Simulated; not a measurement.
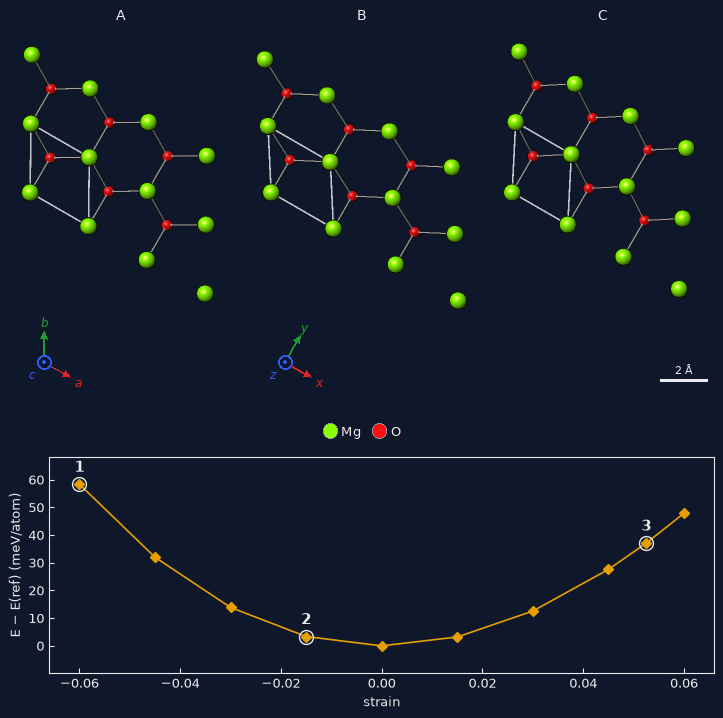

A scan of a crystal of MgO (P-6m2): the cell is strained along x and oppositely along y, with the atoms kept at their fractional coordinates. x, y and z are the Cartesian axes of the input. The frames are shuffled; the numbered points of the plot belong to them. Style: ball-and-stick. Shown: the cell of the calculation, repeated 3 × 2 × 2 with one cell outlined, along the c axis.

Computed with DFT PBE, scalar-relativistic, plane waves, PAW. (plane-wave cutoff 420 eV; k-point mesh 12 × 12 × 8; occupations gaussian; smearing width 0.05 eV; no spin polarisation). Energies (free energies at the smearing named) are counted from the relaxed crystal.

**Which frame belongs to which numbered point?**

Point 1 is frame C (the strain −0.06, 58.4 meV/atom); 2 is frame A (the strain −0.015, 3.4 meV/atom); 3 is frame B (the strain 0.0525, 37.1 meV/atom). The lowest computed point lies at the strain 0.00 (0.0 meV/atom). At the ends of the scan the energy is 58.4 meV/atom (−0.06) and 47.9 meV/atom (0.06). The curvature at zero strain, (1/V) d²E/dε², is about 470 GPa; it is C₁₁ + C₂₂ − 2C₁₂ with clamped ions. The distortion takes the space group from P-6m2 to Amm2. At the strain −0.06 the cell of the drawing goes a 2.938 → 2.761 Å, b 2.938 → 3.030 Å, γ 120.0° → 117.1°.

Time and hardware: 10 of the runs behind this (PBE single point; inputs of 2 atoms) took 1 to 3 s of wall time each (median 2.2 s), on one thread of Intel Xeon 6975P-C (Granite Rapids). Launch command: `dft run input.yaml --threads 1 --pin off --max-ram 2560MiB --backend cpu --events-out ev --progress --plain --runs-dir out`. The hosts were shared with other jobs. The program was a development build.
